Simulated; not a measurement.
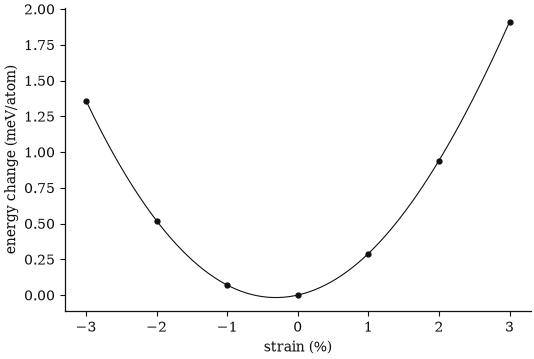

Plotted: energy change against strain for K, space group P6_3/mmc (No. 194).

Starting cell:
```yaml
crystal:
  lattice:
    - [4.61460, 0.00000, 0.00000]
    - [-2.30730, 3.99636, 0.00000]
    - [0.00000, 0.00000, 15.01218]
  atoms:
    - { symbol: K, position: [0.00000, 0.00000, 0.00000] }
    - { symbol: K, position: [0.33333, 0.66667, 0.75000] }
    - { symbol: K, position: [0.00000, 0.00000, 0.50000] }
    - { symbol: K, position: [0.66667, 0.33333, 0.25000] }
```

Calculation: energy, stress and cell of a relaxed crystal along a series of strains, atoms and what the cell freedom names relaxed within the symmetry; stress is positive in compression; plane waves with PAW datasets, Γ-centred k mesh; energies extrapolated to zero smearing. Level: PBE with D3(BJ), no spin polarisation.

wave cutoff 420 eV; k mesh 12×12×4; occupations Gaussian; smearing width 0.1 eV; strain kind stretch along c with a and b held; cell freedom cell held, only c stretched.

From this curve and the settings, what does the calculation give for the c/a, stress xx and stress zz at the same points?

The c/a rises from 3.1556 at strain −3 % to 3.3508 at 3 %. The stress xx falls from 0.06 GPa at strain −3 % to −0.06 GPa at 3 %, and changes sign near 0 %. The stress zz falls from 0.24 GPa at strain −3 % to −0.25 GPa at 3 %, and changes sign near 0 %.

```tsv
strain (%)	c/a	stress xx (GPa)	stress zz (GPa)
-3	3.1556	0.06	0.24
-2	3.1881	0.04	0.15
-1	3.2207	0.02	0.07
0	3.2532	0.00	-0.02
1	3.2857	-0.02	-0.10
2	3.3183	-0.04	-0.18
3	3.3508	-0.06	-0.25
```

Run times: 7 timed runs behind this (PBE+D3(BJ) single point; inputs of 4 atoms) took 12 to 19 s of wall time each (median 13 s), on one thread of AMD EPYC 7R43 (Zen 3). Launch command: `dft run input.yaml --threads 1 --pin off --max-ram 2560MiB --backend cpu --events-out ev --progress --plain --runs-dir out`. The hosts were shared, and the program was a development build.
